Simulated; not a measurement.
System: a slab cut from TaSi₂ (slab content Ta₄Si₈), space group P6_222 (No. 180).

Structure:
```yaml
crystal:
  lattice:
    - [4.80570, 0.00000, 0.00000]
    - [-2.40290, 4.16190, 0.00000]
    - [0.00000, 0.00000, 6.59730]
  atoms:
    - { symbol: Ta, position: [0.50000, 0.00000, 0.50000] }
    - { symbol: Ta, position: [0.50000, 0.50000, 0.83333] }
    - { symbol: Ta, position: [0.00000, 0.50000, 0.16667] }
    - { symbol: Si, position: [0.15892, 0.31784, 0.50000] }
    - { symbol: Si, position: [0.84108, 0.15892, 0.83333] }
    - { symbol: Si, position: [0.68216, 0.84108, 0.16667] }
    - { symbol: Si, position: [0.84108, 0.68216, 0.50000] }
    - { symbol: Si, position: [0.15892, 0.84108, 0.83333] }
    - { symbol: Si, position: [0.31784, 0.15892, 0.16667] }
```

Computed with an electronic-structure code: spacing and rumpling of the atomic planes of a slab cut from the relaxed bulk cell along the Miller plane (conventional indices), bottom to top, after all atoms relax, plane waves with PAW datasets, Γ-centred k mesh. Level: PBE, no spin polarisation.

```tsv
setting	value
space group in which the indices count	180
Miller index h	0
Miller index k	0
Miller index l	1
top plane	TaSi2
bottom plane	TaSi2
planes	4
surface cell	(1, 1)
slab thickness as cut	6.6 Å
vacuum	15 Å
surface area	20 Å²
surface a	4.806 Å
surface b	4.806 Å
surface angle	120 °
slab atoms	12
wave cutoff	420 eV
k mesh	9×9×1
occupations	Gaussian
smearing width	0.1 eV
boundary	dipole corrected
```

Describe the result: the spacing change of each pair of planes. The cases: 1–2; 2–3; 3–4.

2–3 gives 0.010 Å, 1–2 0.031 Å and 3–4 0.031 Å. The spacing to next, in Å, is 2.230 for 1–2, 2.209 for 2–3 and 2.230 for 3–4.

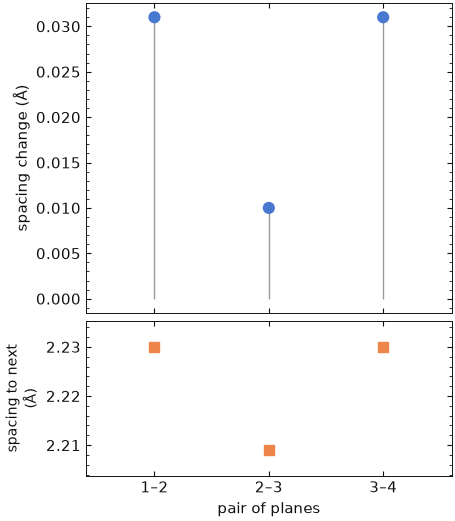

Limits of the calculation: xc potential rough in thin density.

Wall-clock times: PBE cell relaxation (9 atoms), 35 s on 2 threads of Intel Xeon 6975P-C (Granite Rapids); PBE single point (2 runs, 9 to 12 atoms), 37 s to 4 min each on one thread of Intel Xeon at 2.5 GHz (Skylake/Cascade Lake); PBE relaxation (12 atoms), 25 min on one thread of Intel Xeon at 2.5 GHz (Skylake/Cascade Lake). The times give a sense of scale, and aren't a controlled comparison. The hosts were shared, so the times are rough. The program was a development build.
